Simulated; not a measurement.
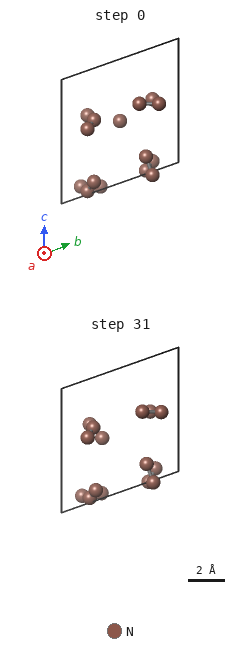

The structure of a defect cell of composition N (started half-way along a vacancy jump, in the symmetry of that start) before (top) and after (bottom) a relaxation, at one scale.

A ball-and-stick model of the cell of the calculation, reduced to other axes (origin shifted), seen along the a axis. Lengths and directions refer to the drawn axes.

All numbers below come from DFT PBE+D3(BJ), scalar-relativistic, plane waves, PAW. (plane-wave cutoff 420 eV; k-point mesh 4 × 4 × 4; occupations gaussian; smearing width 0.05 eV; no spin polarisation; atoms relaxed in a fixed cell; force threshold 0.02 eV/Å; at most 60 steps)

> Summarise the run.

After 22 accepted moves (31 points after the start) the energy has fallen by 10.617 eV per cell of the calculation. Largest force component: 6.6 eV/Å at the start, 0.0013 eV/Å at the end. The line search rejected the trial steps at points 8, 11, 17, 22, 27 of the run, counted from 0. 4 steps only repeated the SCF at the same geometry. The forces were under the threshold at step 15 (counted from 0), but the run went on from there. An N atom moves most: 1.16 Å roughly along [1 −3 0]. The cell doesn't change. Near-neighbour distances that change, for instance: N–N 2.016 → 1.102 Å. New near contacts form: N–N (2.02 → 1.10 Å).

Limits of the set-up: the cell has an odd number of electrons but was run without spin polarisation; the periodic images lie only 8.1 Å apart, so the values are limited by the cell's size.

Time and hardware: the PBE+D3(BJ) relaxation behind this (15 atoms in its input) took 7.1 min on 4 threads of Intel Xeon 6975P-C (Granite Rapids), with a peak memory of 1.3 GiB. The command was `dft run input.yaml --threads 4 --pin off --max-ram 9216MiB --backend cpu --events-out ev --progress --plain --runs-dir out`. The host was shared with other jobs. The program was a development build.
